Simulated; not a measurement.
Consider AlCu.

Input file:

```
crystal:
  lattice:
    - [2.9560037107, 0.0, 0.0]
    - [0.0, 2.9560037107, 0.0]
    - [0.0, 0.0, 2.9560037107]
  atoms:
    - { symbol: Al, position: [-0.0507441853, 0.0, -0.0507441853] }
    - { symbol: Cu, position: [0.5, 0.5, 0.5] }
basis:
  ecutwfc: 420
kpoints:
  mp_grid: { grid: [20, 20, 20] }
hamiltonian:
  xc: pbesol
scf:
  occupations: { method: gaussian, width: 0.15 }
output:
  forces: true
  stress: true
  eigenvalues: true
  write_density: true
  write_potential: true
  elf: true
  volumetric_format: npy
```

Launched as:

```sh
dft run input.yaml --threads 2 --pin off --max-ram 5120MiB --backend cpu --events-out ev --progress --plain --runs-dir out
```

Below, planes, directions and counts refer to the conventional cell (a = 2.96 Å, b = 4.18 Å, c = 4.18 Å, α = 90.00°, β = 90.00°, γ = 90.00°).

Space group Amm2; a structure from a database of computed crystals, not necessarily the ambient phase; changed on purpose from its base cell (atom 1 (Al) moved by (-0.150, -0.150) A along x and z); not relaxed (largest force 1.0 eV/Å); computed pressure about 2 GPa in this cell; computed without spin polarisation.

Theory: DFT PBEsol, scalar-relativistic, plane waves, PAW.

Question: What will maps of the valence pseudo-density and electron localisation function show?

Answer: Al–Cu (2.57 Å): ρ is about 0.27 e/Å³ halfway; the ELF is about 0.45 at the midpoint.

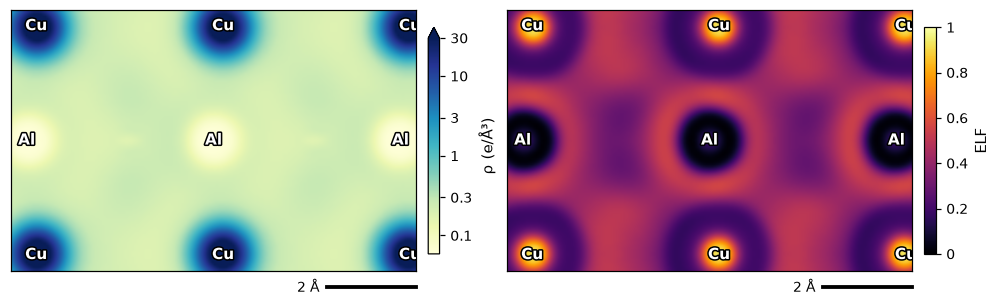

Computed valence pseudo-density and electron localisation function on the (110) plane of the conventional cell, in this order. 

In a PAW calculation such maps are meaningful between the atoms, not at the nuclei.

The PBEsol single point behind this (2 atoms in its input) took 55 s of wall time on 2 threads of AMD EPYC (Zen 3), with a peak memory of 0.8 GiB. The host was shared, and the program was a development build.
